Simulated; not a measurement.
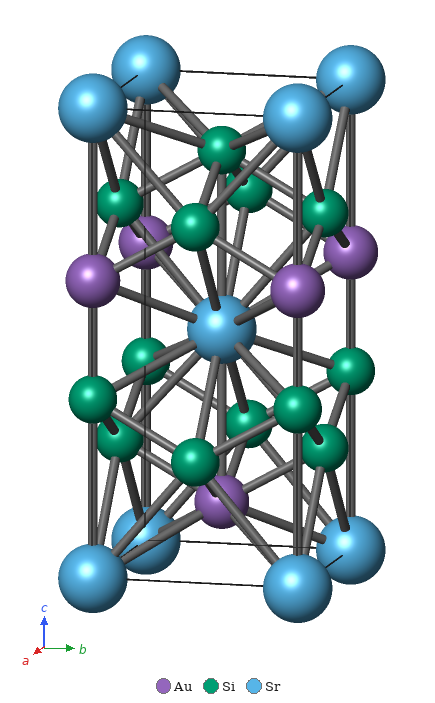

Ball-and-stick drawing of the structure, looking slightly off an axis. Thin lines show the conventional unit cell, with boundary atoms drawn in all their periodic places.

SrSi3Au, space group I4mm (No. 107), a = 4.434 Å, b = 4.434 Å, c = 10.029 Å, α = 90.00°, β = 90.00°, γ = 90.00°. Its origin is a structure listed in the Materials Project. Earlier steps of the study, as a rule a relaxation of our own, may have changed the cell and positions, so they can lie some per cent off the listed ones. It was the input of a calculation with the program.

This one geometry was computed with an electronic-structure code (DFT, plane waves, PAW) at four levels of theory: PBEsol, r2SCAN, PBE with spin-orbit coupling and LDA.

> Which level gives the highest pressure at this volume, and what does that say about its equilibrium volume?

Highest: PBE with spin-orbit coupling (-0.4 GPa), which points to the largest equilibrium volume. Lowest, with the smallest volume: LDA (-5.2 GPa). Levels within 0.5 GPa of each other can't be told apart.

> How does the band gap change with the level of theory?

All levels give a metal.

> Collect the results in a table.

| level | cutoff (eV) | k-mesh of the run's cell | gap (eV) | pressure (GPa) |
| --- | --- | --- | --- | --- |
| PBEsol | 420 | 10×10×10 | metal | -3.2 |
| r2SCAN | 500 | 10×10×10 | metal | -1.5 |
| PBE with spin-orbit coupling | 420 | 10×10×10 | metal | -0.4 |
| LDA | 420 | 10×10×10 | metal | -5.2 |

Gaps are taken on the k-mesh or band path of each run.

Wall-clock times with 5 atoms in the input: LDA single point, 7.3 s; PBEsol single point, 7.4 s; r2SCAN single point, 16 s; PBE single point with spin-orbit coupling, 52 s. They ran on 4 threads of Arm Neoverse V2. Launch command: `dft run input.yaml --threads 4 --pin off --max-ram 7168MiB --backend cpu --events-out ev --progress --plain --runs-dir out`. Each time covers all that its run computed. The hosts were shared, and the program was a development build.
